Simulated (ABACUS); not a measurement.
System: ThSb, space group Fm-3m (No. 225).

Input file:
```
INPUT_PARAMETERS
suffix              ThSb
calculation         scf
basis_type          pw
pseudo_dir          ./
symmetry            1
dft_functional      pbe
ecutwfc             81
pseudo_rcut         10
nspin               1
nbands              23
ks_solver           dav
smearing_method     fd
smearing_sigma      0.00367493
scf_thr             1e-08
scf_nmax            100
mixing_type         broyden
mixing_beta         0.7
cal_force           1
cal_stress          1
kpar                4
```

Launched with:
```bash
OMP_NUM_THREADS=1 mpirun -np 4 abacus > log
```

How it was computed, with ABACUS 3.10.1: DFT in plane waves or numerical atomic orbitals with pseudopotentials, no spin polarisation; energies at scaled volumes of the given cell, shape and fractions fixed, counted from the fit's minimum, third-order Birch-Murnaghan fit. Level: PBE.

k mesh 7×7×7; occupations Fermi–Dirac; smearing width 0.05 eV; potentials PseudoDojo NC SR 0.4.1 PBE standard, unnamed-code NC actinides; wave cutoff 1102 eV; density cutoff 4408 eV; program settings basis pw.

Predict the energy and pressure against volume. The volume takes the values 30.26, 30.89, 31.52, 32.16, 32.79, 33.42 Å³/atom.

A third-order Birch–Murnaghan fit gives V0 = 32.35 Å³/atom, B0 = 79.3 GPa and B′ = 4.4. The energy is 37.63 meV/atom at volume 30.26 Å³/atom and 8.16 meV/atom at 33.42 Å³/atom; the lowest computed point is at volume 32.16 Å³/atom (0.30 meV/atom). The pressure falls from 6.10 GPa at volume 30.26 Å³/atom to −2.42 GPa at 33.42 Å³/atom, and changes sign near 32.34 Å³/atom.

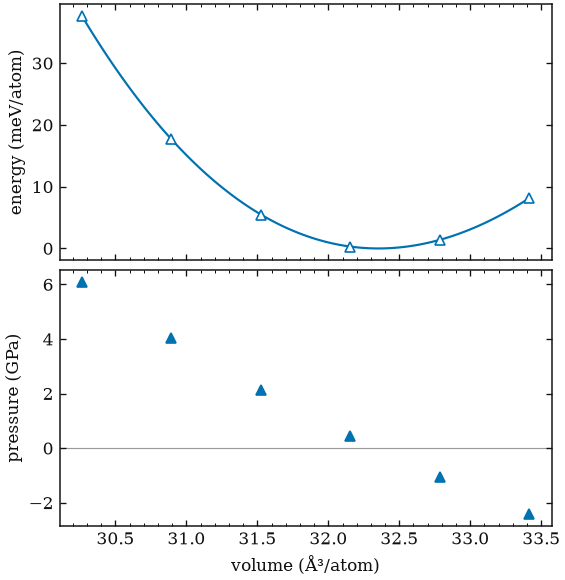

Caveats: spin-orbit coupling left out, heavy elements.

Cost: 7 timed runs behind this (PBE equation of state; inputs of 2 atoms) took 8.6 to 56 s of wall time each (median 9.2 s), on 4 MPI ranks of Intel Xeon 6975P-C (Granite Rapids). The hosts were shared, so the times are rough.
